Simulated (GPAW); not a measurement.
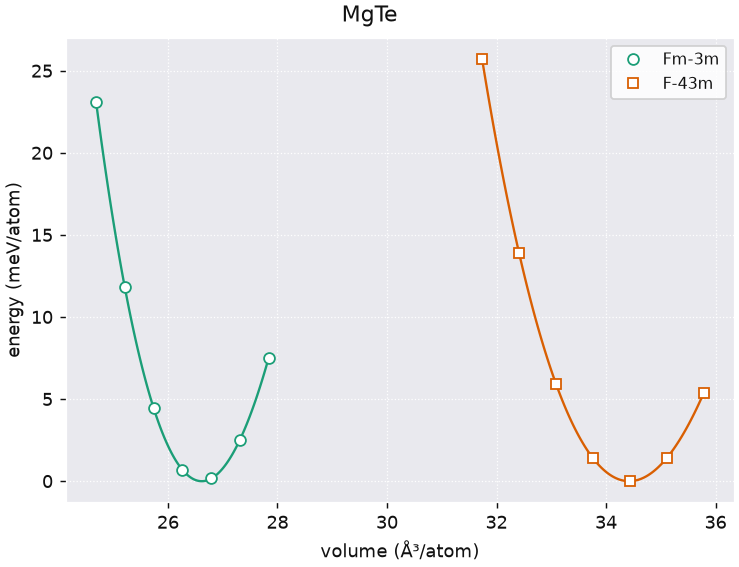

Energy against volume, with one curve for each structure, for MgTe. Each energy curve has its own zero, so the curves don't rank the structures.

Settings that differ: Fm-3m: k mesh 8×8×8; F-43m: k mesh 7×7×7.

The fitted equilibrium volumes, smallest first, are Fm-3m 26.617, F-43m 34.423 Å³/atom. The fitted bulk moduli, smallest first, are F-43m 34.2, Fm-3m 46.4 GPa.

How it was computed, with GPAW 26.7.0: PAW DFT in plane waves, on a grid or in atomic orbitals, no spin polarisation; energies at scaled volumes of the given cell, shape and fractions fixed, counted from the fit's minimum, third-order Birch-Murnaghan fit. Level: PBE.

```csv
setting,value
occupations,Fermi–Dirac
smearing width,0.05 eV
potentials,GPAW PAW data sets (gpaw data 1.2.1)
wave cutoff,800 eV
```

Cost: of two timed runs behind this (PBE equation of state), the shorter needed 2.1 min of wall time and the longer 2.6 min, on one thread of Arm Neoverse V2 or Intel Xeon Platinum 8259CL (Skylake/Cascade Lake). Shared hosts.
